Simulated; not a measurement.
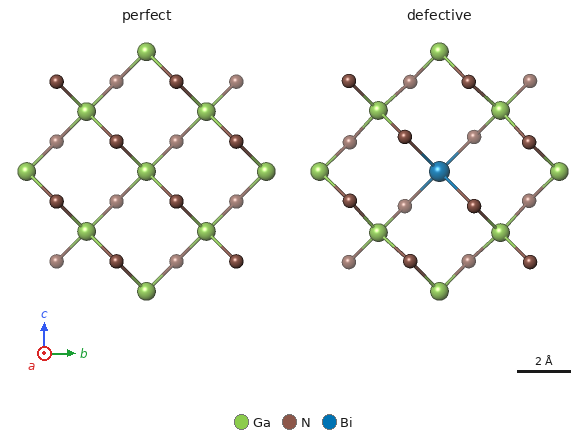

Left: perfect GaN. Right: the same region with one point defect, after relaxing the atoms in a supercell of 32 sites. Style: ball-and-stick. Shown: the atoms within 5.4 Å of one point, in a slice 4.2 Å thick across the line of sight, along the a axis.

These are results of an electronic-structure code, DFT PBE, scalar-relativistic, plane waves, PAW, not measurements. Settings: plane-wave cutoff 420 eV; k-point mesh 2 × 2 × 2; occupations gaussian; smearing width 0.01 eV; mesh shifted by (0.5, 0.5, 0.5); no spin polarisation. The cell is small and the k-mesh coarse, so the numbers are rough. The axes drawn are those of the host's conventional cell.

Q: What kind of defect was made?

A: A gallium atom is replaced by bismuth.

The charge state of the cell is 0.

Q: How does the lattice respond?

A: In the host the Ga atom has 4 N at 1.97 Å; the Bi atom ends with 4 N at 2.27 Å. Of the host's atoms, a nitrogen atom moves furthest from its site, by 0.31 Å.

Wall time of the runs with 32 atoms in the input, where recorded: PBE single point, 6 s; PBE relaxation, 70 s. They ran on 4 threads of Arm Neoverse V2. The times give a sense of scale, and aren't a controlled comparison. The machines were shared with other jobs. The program was a development build.
